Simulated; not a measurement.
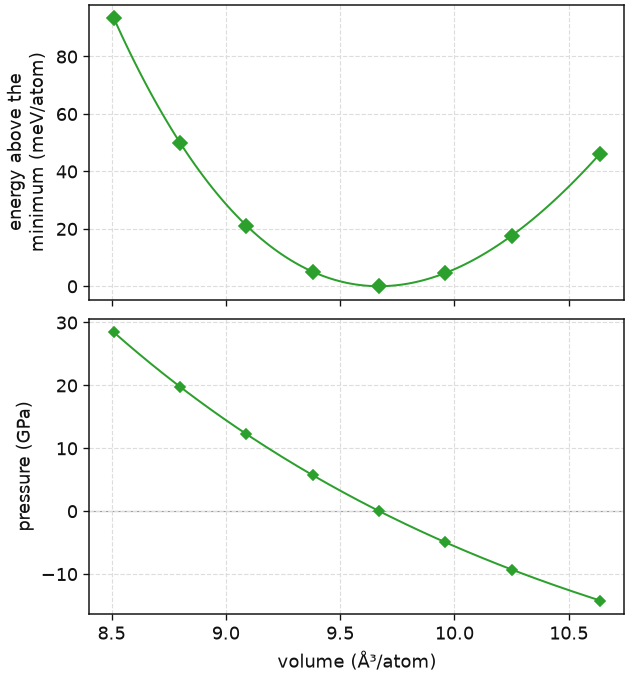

Plotted: energy above the minimum and pressure against volume for YB₆, space group Pm-3m (No. 221).

Cell as given: a = 4.075 Å, b = 4.075 Å, c = 4.075 Å, α = 90.00°, β = 90.00°, γ = 90.00°; 7 atoms.

How it was computed, with an electronic-structure code: third-order Birch-Murnaghan fit to density functional energies at scaled volumes of the given relaxed cell, shape and atoms relaxed at each volume (as far as symmetry leaves them free); energies count from the fitted minimum; plane waves with PAW datasets, Γ-centred k mesh. Level: PBEsol, no spin polarisation.

```csv
setting,value
wave cutoff,420 eV
k mesh,10×10×10
occupations,Gaussian
smearing width,0.1 eV
```

Q: What equilibrium volume and bulk modulus follow from the curve?

A: A third-order Birch–Murnaghan fit gives V0 = 9.67 Å³/atom, B0 = 177 GPa and B′ = 3.6.

Q: What does the pressure do across the range?

A: It falls from 28.44 GPa at volume 8.510 Å³/atom to −14.22 GPa at 10.637 Å³/atom, and changes sign near 9.67 Å³/atom.

Wall time of the runs with 7 atoms in the input, where recorded: PBEsol relaxation (7 runs), 3.9 to 4.4 s each; PBEsol cell relaxation, 5.8 s. They ran on 2 threads of Intel Xeon 6975P-C (Granite Rapids). The times give a sense of scale, and aren't a controlled comparison. The hosts were shared with other jobs. The program was a development build.
